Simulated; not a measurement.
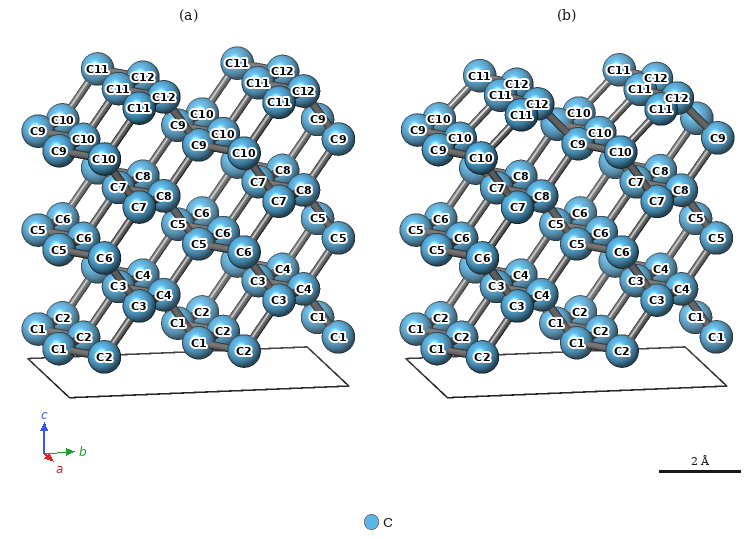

The structure of a slab of composition C (cut from the Fd-3m phase) before (left) and after (right) a constrained relaxation, at one scale.

The picture is a ball-and-stick view of the 2 × 2 repeat of the cell, outlined in the plane, without the vacuum, seen slightly off an axis.

Case: clean slab, lower half held. The slab is the (1 1 0) face of C. 6 atoms are held fixed.

Level of theory: DFT PBEsol, scalar-relativistic, plane waves, PAW. Settings: plane-wave cutoff 420 eV; k-point mesh 11 × 8 × 1; occupations gaussian; smearing width 0.05 eV; no spin polarisation; dipole correction; atoms relaxed in a fixed cell; force threshold 0.03 eV/Å; at most 70 steps.

Summarise the run.

The largest moves, 0.20 Å, are those of C11 and C12. C12 goes at 31° to the normal (−c side). The cell stays as it was. Near-neighbour distances that change, for instance: C11–C12 1.539 → 1.428 Å, C10–C11 1.539 → 1.473 Å, C7–C10 1.539 → 1.588 Å, C9–C10 1.539 → 1.500 Å. Bond angles that change, for instance: C12–C11–C12 109.5° → 123.3°, C7–C10–C11 109.5° → 100.0°, C9–C10–C9 109.5° → 113.8°. Over 5 accepted moves (6 points after the start) the energy falls by 0.873 eV per cell of the calculation. The largest force component left free by the constraints goes from 4.4 to 0.011 eV/Å. The line search rejected the trial step at point 3 of the run, counted from 0.

Timing: a run of the PBEsol relaxation behind this (12 atoms in its input) needed 8.1 min (wall time) on one thread of Intel Xeon at 2.5 GHz (Skylake/Cascade Lake), with a peak memory of 0.5 GiB. Launch command: `dft run input.yaml --threads 1 --pin off --max-ram 2560MiB --backend cpu --events-out ev --progress --plain --runs-dir out`. The host was shared, and the program was a development build.
